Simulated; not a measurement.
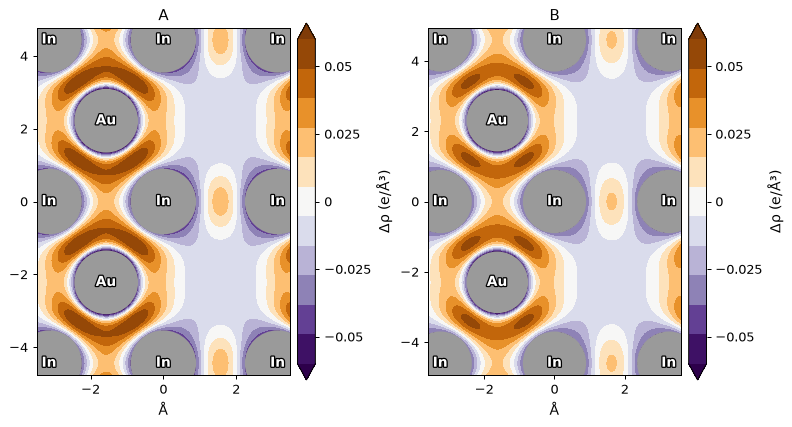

In$_{2}$Au: deformation density on the (110) plane of the conventional cell at two volumes, with the same fractional coordinates and one colour scale. Grey discs cover the cores. Panel A has 90 % of the volume of panel B.

Space group Fm-3m.

The calculation used DFT PBE, scalar-relativistic, plane waves, PAW.

**How do bonds, bonding charge and pressure respond to this change of volume?**

From B to A, Au–In goes from 2.82 to 2.72 Å, and Δρ at its midpoint from +0.05 to +0.06 e/Å³. The pressure is 6 GPa in B and 18 GPa in A. The rearranged charge is 0.26 e an atom in B and 0.28 e in A.

Run times: 42 s (base cell) and 49 s (scaled cell), on 1 thread of Arm Neoverse N1, on a shared host.
